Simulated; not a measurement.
# Run report: BN, geometry relaxation (part 3 of 3)

BN (slab, 12 atoms in the cell); DFT PBE+D3(BJ), scalar-relativistic, plane waves, PAW, no spin polarisation; cutoff 420 eV, 11×8×1 k-mesh, Gaussian smearing of 0.05 eV. The structure derives from a Materials Project entry. It belongs to a series of runs on one base structure; here: (1 1 1) slab, atoms relaxed.

Geometry of the input (Å; fractional positions):
```
2.5052  0.0000  0.0000
-0.6275  3.5115  0.0000
0.0000  0.0000  26.0119
N  0.9689  0.8726  0.2883
B  0.4530  0.8089  0.3148
N  0.4220  0.6815  0.3677
B  0.9061  0.6177  0.3942
N  0.8751  0.4904  0.4471
B  0.3592  0.4266  0.4735
N  0.3282  0.2992  0.5265
B  0.8123  0.2355  0.5529
N  0.7814  0.1081  0.6058
B  0.2654  0.0444  0.6323
N  0.2345  0.9170  0.6852
B  0.7186  0.8533  0.7117
```

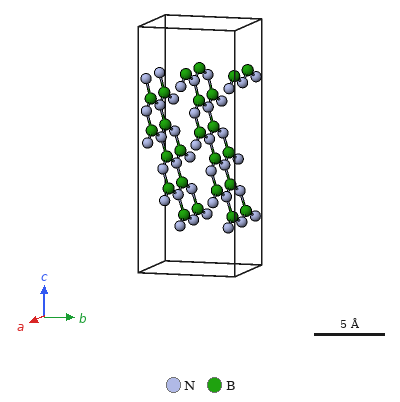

Fig. 1: The geometry at step 6 of the log (ball-and-stick view of the 2 × 2 repeat of the cell, with the vacuum cut short, seen slightly off an axis; bonded neighbours outside the cell are drawn too).

### Trajectory as extended XYZ, continued
```
12
Lattice="2.5052 0.0000 0.0000 -0.6275 3.5115 0.0000 0.0000 0.0000 26.0119" Properties=species:S:1:pos:R:3:forces:R:3 step=5 energy=-3249.40842
N     1.8780    3.0089    7.5377   -0.0041   0.0029   0.0004
B     0.6262    2.8019    8.1146    0.0028  -0.0071   0.0064
N     0.6304    2.3374    9.5592    0.0010   0.0039  -0.0111
B     1.8831    2.1172   10.2173    0.0000  -0.0014   0.0031
N     1.8855    1.6696   11.6183    0.0005   0.0016  -0.0010
B     0.6330    1.4499   12.2897   -0.0006  -0.0032   0.0031
N     0.6352    1.0113   13.6894    0.0006   0.0014  -0.0099
B     1.8878    0.7990   14.3642    0.0001   0.0014   0.0085
N     1.8898    0.3823   15.7710    0.0016  -0.0032  -0.0163
B     0.6371    0.1905   16.4493   -0.0003   0.0072   0.0035
N     0.0111    3.3395   17.8865   -0.0019  -0.0086   0.0168
B     1.2631    3.2082   18.5742    0.0002   0.0050  -0.0036
12
Lattice="2.5052 0.0000 0.0000 -0.6275 3.5115 0.0000 0.0000 0.0000 26.0119" Properties=species:S:1:pos:R:3:forces:R:3 step=6 energy=-3249.40842
N     1.8780    3.0089    7.5377   -0.0040   0.0032  -0.0005
B     0.6262    2.8019    8.1146    0.0028  -0.0075   0.0075
N     0.6304    2.3374    9.5592    0.0010   0.0040  -0.0113
B     1.8831    2.1172   10.2173    0.0000  -0.0014   0.0031
N     1.8855    1.6696   11.6183    0.0005   0.0016  -0.0010
B     0.6330    1.4499   12.2897   -0.0006  -0.0032   0.0031
N     0.6352    1.0113   13.6894    0.0006   0.0014  -0.0097
B     1.8878    0.7990   14.3642    0.0001   0.0015   0.0084
N     1.8898    0.3823   15.7710    0.0016  -0.0032  -0.0163
B     0.6371    0.1905   16.4493   -0.0003   0.0072   0.0038
N     0.0111    3.3395   17.8865   -0.0019  -0.0085   0.0163
B     1.2631    3.2082   18.5742    0.0002   0.0049  -0.0034
```

### Results in brief

```csv
quantity,value
outcome,converged
electrons treated,48
free energy,−3249.4084 eV
"work function, top face",5.52 eV
"work function, bottom face",7.72 eV
Fermi energy,−0.507 eV
gap on the k-point mesh,none (metallic)
final volume,228.82 Å³
work function (upper face),5.52 eV
largest force (length of the vector) at the end,0.018 eV/Å
hardware,"1 thread of Intel Xeon (Emerald Rapids), 32 GiB of memory available, shared host"
wall time,2 min
peak memory,0.65 GiB
```

Warnings of the run: the exchange-correlation potential is rough where the density is thin.
